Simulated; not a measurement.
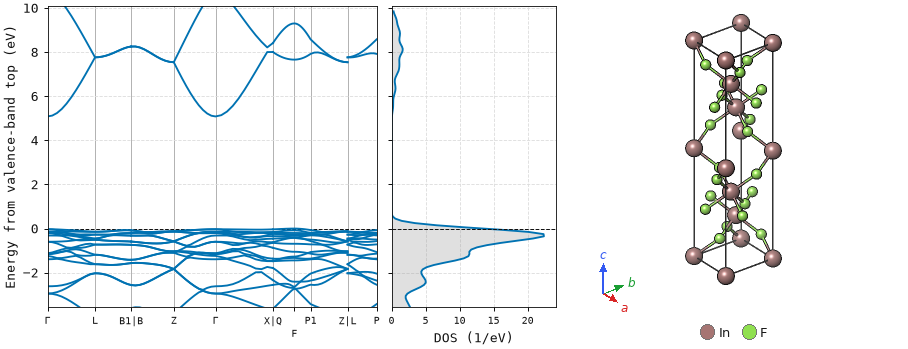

Band structure and density of states, beside the structure. Energies are counted from the top of the valence band. The DOS curve is built from the levels of the k mesh with Gaussians 0.55 eV wide, which also blur the band edges; ripples of that width can come from the mesh.

System: InF3, space group R-3c, 8 atoms in the primitive cell.

```cif
data_structure
_symmetry_space_group_name_H-M 'P 1'
_symmetry_Int_Tables_number 1
_cell_length_a 5.7543
_cell_length_b 5.7543
_cell_length_c 5.7543
_cell_angle_alpha 53.771
_cell_angle_beta 53.771
_cell_angle_gamma 53.771
_cell_volume 115.11
loop_
_atom_site_label
_atom_site_type_symbol
_atom_site_fract_x
_atom_site_fract_y
_atom_site_fract_z
_atom_site_occupancy
In1 In 0.50000 0.50000 0.50000 1
In2 In 0.00000 0.00000 0.00000 1
F1 F 0.60429 0.89571 0.25000 1
F2 F 0.10429 0.75000 0.39571 1
F3 F 0.75000 0.39571 0.10429 1
F4 F 0.39571 0.10429 0.75000 1
F5 F 0.25000 0.60429 0.89571 1
F6 F 0.89571 0.25000 0.60429 1
```

Level of theory: r2SCAN, built-in PAW, no spin polarisation, no spin-orbit coupling, 6×6×6 k mesh, 500 eV cutoff, Fermi-Dirac smearing of 0.05 eV.

Question: Is there a gap? Give its size, its kind and where the band edges lie.

Answer: The material is gapped. The gap along this path is 5.08 eV, from the valence-band top at F to the conduction-band bottom at Γ; the smallest direct gap, at Γ, is only slightly larger at 5.11 eV. At Γ the top valence band lies only 0.03 eV lower.

Question: Where is the tallest peak of the filled states in the window?

Answer: Within the window shown, the tallest peak of the filled states lies 0.4 eV under the valence-band top, at about 22 states per eV and cell.

Question: How much do the top valence band and the lowest conduction band disperse along the path?

Answer: The top valence band spans 0.2 eV and the lowest conduction band 3.2 eV; the flat valence band points to heavy, poorly mobile holes.

Question: How many bands meet at the valence-band top?

Answer: The top valence level at F is a single band, not degenerate (spin aside). The next level lies only 0.08 eV lower.

The PAW data sets were made with another functional. LDA, GGA and most meta-GGA functionals understate gaps. The cell comes from a database of computed structures, and whether it is the stable form of this composition wasn't checked. In reduced coordinates of the cell that was run, L is (0.5, 0, 0), B1 is (0.5, 0.229, −0.229), B is (0.771, 0.5, 0.229), Z is (0.5, 0.5, 0.5), X is (0.365, 0, −0.365), Q is (0.635, 0.365, 0), F is (0.5, 0.5, 0), P1 is (0.635, 0.635, 0.229) and P is (0.771, 0.365, 0.365).

Cost: the r2SCAN band structure behind this (8 atoms in its input) took 20 s of wall time on 4 threads of Intel Xeon Platinum 8259CL (Skylake/Cascade Lake). The command was `dft run input.yaml --threads 4 --pin off --max-ram 11264MiB --backend cpu --events-out ev --progress --plain --runs-dir out`. The host was shared with other jobs. The program was a development build.
